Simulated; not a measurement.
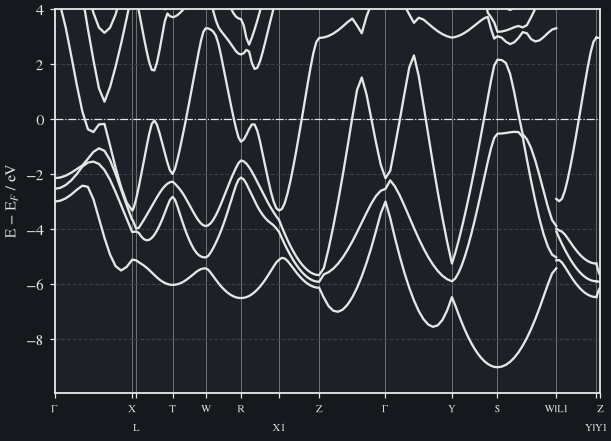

Band structure. Energies are counted from the Fermi level.

The input:

```yaml
crystal:
  lattice:
    - [-2.47805, 2.631704, 1.484833]
    - [2.47805, -2.631704, 1.484833]
    - [2.47805, 2.631704, -1.484833]
  atoms:
    - { symbol: As, position: [0.952416, 0.952416, 0.0] }
    - { symbol: Ga, position: [0.602063, 0.102063, 0.5] }
hamiltonian:
  xc: r2scan
  pseudopotentials: { kind: paw }
kpoints:
  mp_grid: { grid: [10, 10, 10] }
  band_path:
    path:
      - [[0.0, 0.0, 0.0], [0.3295831545, 0.3295831545, -0.3295831545], [0.3012425056, 0.3579238034, -0.3012425056], [0.0, 0.5, 0.0], [0.25, 0.25, 0.25], [0.5, 0.0, 0.0], [0.6704168455, -0.3295831545, 0.3295831545], [0.5, -0.5, 0.5], [0.0, 0.0, 0.0], [-0.4716593511, 0.4716593511, 0.4716593511], [0.0, 0.0, 0.5], [0.25, 0.25, 0.25]]
      - [[-0.3012425056, 0.6420761966, 0.3012425056], [-0.4716593511, 0.4716593511, 0.4716593511]]
      - [[0.4716593511, -0.4716593511, 0.5283406489], [0.5, -0.5, 0.5]]
    npoints: 14
scf:
  occupations: { method: fermi_dirac, width: 0.05 }
  n_extra_bands: 6
output:
  forces: true
  stress: true
  eigenvalues: true
  fatbands: true
```

System: GaAs, space group Imm2, 2 atoms in the primitive cell.

Method: r2SCAN, built-in PAW, no spin polarisation, no spin-orbit coupling, 10×10×10 k mesh, 500 eV cutoff, Fermi-Dirac smearing of 0.05 eV.

Metal, semiconductor or insulator?

Answer. A metal: bands cross the Fermi level along this path.

Which levels at Z lie nearest to the Fermi level?

Answer. At Z the nearest levels lie 5.66 eV below and 2.96 eV above the Fermi level.

Spin-orbit coupling is left out, which matters for As. The PAW data sets were made with another functional. The usual form of GaAs is zincblende. Bands are joined in order of energy, so crossings between the computed points show as kinks or gaps. In reduced coordinates of the cell that was run, X is (0.33, 0.33, −0.33), L is (0.301, 0.358, −0.301), T is (0, 0.5, 0), W is (0.25, 0.25, 0.25), R is (0.5, 0, 0), X1 is (0.67, −0.33, 0.33), Z is (0.5, −0.5, 0.5), Y is (−0.472, 0.472, 0.472), S is (0, 0, 0.5), L1 is (−0.301, 0.642, 0.301) and Y1 is (0.472, −0.472, 0.528).

Time and hardware: the r2SCAN band structure behind this (2 atoms in its input) took 11 s of wall time on 2 threads of Intel Xeon 6975P-C (Granite Rapids), with a peak memory of 0.63 GiB. The command was `dft run input.yaml --threads 2 --pin off --max-ram 5632MiB --backend cpu --events-out ev --progress --plain --runs-dir out`. The host was shared, so the time is rough. The program was a development build.
